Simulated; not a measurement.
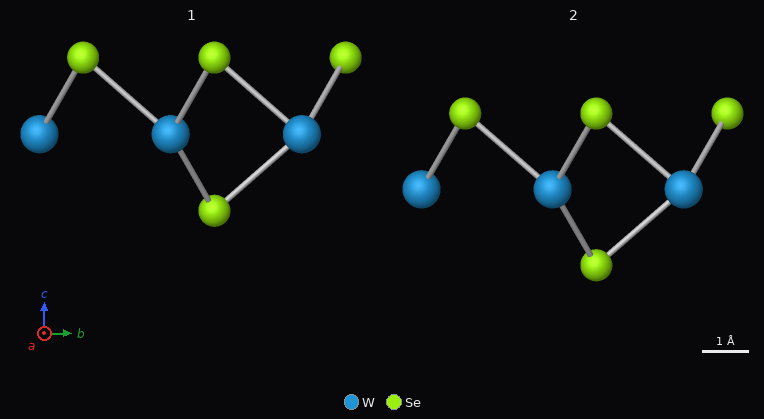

Two geometries of a crystal of WSe2 (set up in P-3m1), drawn at one scale. One is the start of a relaxation, the other its converged end. A ball-and-stick model of the atoms within 4.2 Å of the atom that moves most (axes of the 2 × 2 repeat of the cell, outlined in the plane, without the vacuum), seen along the a axis.

These are results of DFT PBE, scalar-relativistic, plane waves, PAW, not measurements. Settings: plane-wave cutoff 420 eV; k-point mesh 12 × 12 × 1; occupations gaussian; smearing width 0.02 eV; no spin polarisation; cell and atoms relaxed; force threshold 0.005 eV/Å; at most 80 steps.

**Which one is relaxed?**

Structure 1 is the relaxed one. The largest moves relative to the cell and the layer's centre, 1.22 Å, are those of Se atoms. Largest moves by element: Se 1.22 Å, W 1.21 Å. In the plane the drawn cell goes a 6.636 → 6.641 Å (+0.1 %), b 6.636 → 6.641 Å (+0.1 %). Some distances before and after: Se–W 2.536 → 2.548 Å. The space group stays P-3m1 (No. 164). The energy falls by 57.0 meV per cell of the calculation in 8 accepted moves (9 points after the start). The largest force component goes from 0.29 to 0.00032 eV/Å. The SCF was repeated once at an unchanged geometry on a basis and grid sized afresh for the cell, which shifted the energy by 2.9 meV per cell of the calculation at most.

Limits of the set-up: without a dispersion correction the spacing of layers or molecules that only dispersion holds together is unreliable.

Time and hardware: a run of the PBE cell relaxation behind this (12 atoms in its input) needed 13 min on 2 threads of Intel Xeon at 2.5 GHz (Skylake/Cascade Lake), with a peak memory of 1.2 GiB. Command: `dft run input.yaml --threads 2 --pin off --max-ram 5120MiB --backend cpu --events-out ev --progress --plain --runs-dir out`. The host was shared, so the time is rough. The program was a development build.
